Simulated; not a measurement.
Consider LiMoN2.

Space group R3m. The cell comes from a database of computed structures, not from a measurement.

```
Li Mo N
1.0
     2.89138    0.00000    0.00000
    -1.44569    2.50401    0.00000
     0.00000    0.00000   15.89698
Li Mo N
3 3 6
Direct
  0.33333 0.66667 0.08026
  0.00000 0.00000 0.41360
  0.66667 0.33333 0.74693
  0.33333 0.66667 0.25259
  0.00000 0.00000 0.58592
  0.66667 0.33333 0.91926
  0.66667 0.33333 0.17596
  0.33333 0.66667 0.50929
  0.00000 0.00000 0.84263
  0.66667 0.33333 0.32989
  0.33333 0.66667 0.66322
  0.00000 0.00000 0.99655
```

These are results of DFT r2SCAN, scalar-relativistic, plane waves, PAW, not measurements.

What will a map of ρ − Σ ρ(atoms) show?

Answer. Mo–N (2.07 Å): Δρ is +0.09 e/Å³ at the midpoint (close to a masked core, so read it with care).
Li–N (2.13 Å): Δρ is +0.03 e/Å³ at the midpoint.
Li–Mo (2.74 Å): Δρ is −0.03 e/Å³ at the midpoint.
Li–Li (2.89 Å): Δρ is −0.02 e/Å³ at the midpoint.
Over the whole cell, outside the masked cores, the largest gain, 0.24 e/Å³, lies 0.7 Å from a nitrogen nucleus and 1.4 Å from a molybdenum one, and the largest loss lies at the edge of the masked core of Mo.
In all about 0.26 e an atom is rearranged against the free atoms.
Bader charges: Li +0.89, Mo +1.89 and N −1.42 to −1.35 e.

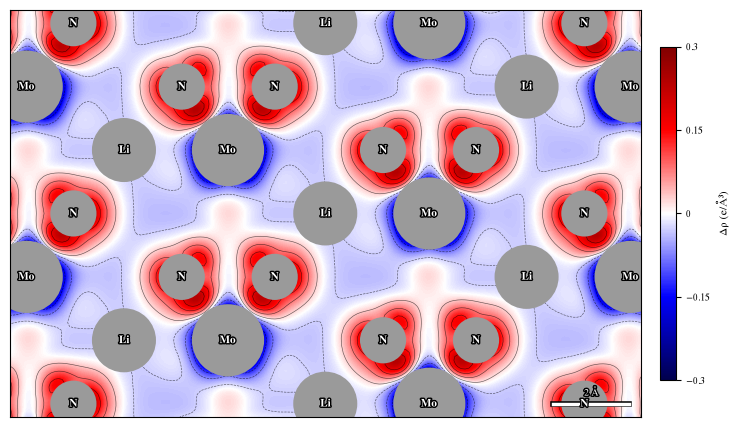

Computed deformation density: a map on the (110) plane of the conventional cell, with grey discs over the atomic cores.

Cores are masked to 0.8 Å (Li), 1.0 Å (Mo) and 0.6 Å (N).

Core electrons are frozen (PAW), so the fields are smoothed inside the atomic spheres.

The run took 64 s on 1 thread of Intel(R) Xeon(R) Platinum 8375C CPU @ 2.90GHz (Ice Lake), on a shared host, peak memory 0.94 GiB.
